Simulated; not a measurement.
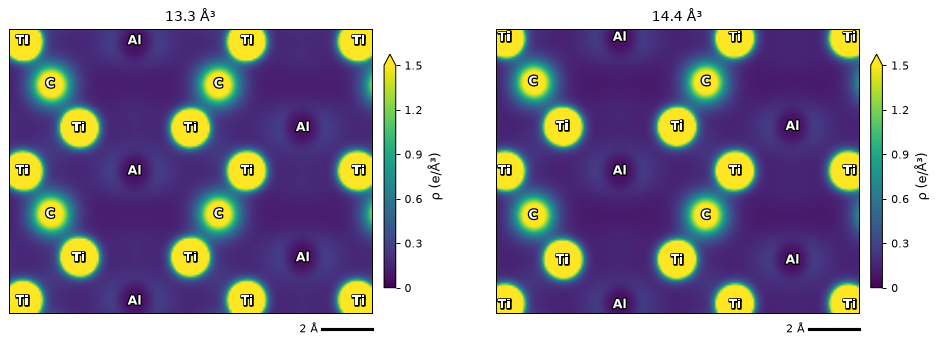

Ti2AlC. The valence pseudo-density of cells scaled evenly to different volumes (given per atom above each panel), on the (110) plane of each (indices in the axes of the cell below), at one length scale and on one colour scale.

A structure from a database of computed crystals, not necessarily the ambient phase.

Level of theory: Kohn-Sham DFT of a periodic cell, PBEsol, built-in PAW.

In a PAW calculation such maps are meaningful between the atoms, not at the nuclei.

The largest cell:

```
Ti Al C
1.0
     3.09768    0.00000    0.00000
    -1.54884    2.68267    0.00000
     0.00000    0.00000   13.86608
Ti Al C
4 2 2
Direct
  0.33333 0.66667 0.41599
  0.66667 0.33333 0.91599
  0.66667 0.33333 0.58401
  0.33333 0.66667 0.08401
  0.66667 0.33333 0.25000
  0.33333 0.66667 0.75000
  0.00000 0.00000 0.50000
  0.00000 0.00000 0.00000
```

| volume (Å³/atom) | Ti–C contact in the plane (Å) | ρ at its midpoint (e/Å³) | pressure (GPa) | 
| --- | --- | --- | --- |
| 13.30 | 2.078 | 0.597 | 3.7 | 
| 14.13 | 2.121 | ? | ? | 
| 14.40 | 2.134 | 0.536 | −9.0 | 

What values belong in the row with question marks?

Answer. Over the known rows ln ρ falls by 1.92 per Å of Ti–C distance (the line through the two), which gives 0.550 e/Å³ at 2.121 Å; the calculation gives 0.550 e/Å³. For the pressure, a straight line in volume between the neighbouring rows gives −5.9 GPa; the calculation gives −6.3, lower because pressure rises ever faster on compression.

Timing: 3 timed runs behind this (PBEsol single point; inputs of 8 atoms) needed 3.2 to 3.9 s of wall time each, on 4 threads of Intel Xeon Platinum 8488C (Sapphire Rapids). Launch command: `dft run input.yaml --threads 4 --pin off --max-ram 11264MiB --backend cpu --events-out ev --progress --plain --runs-dir out`. The hosts were shared, and the program was a development build.
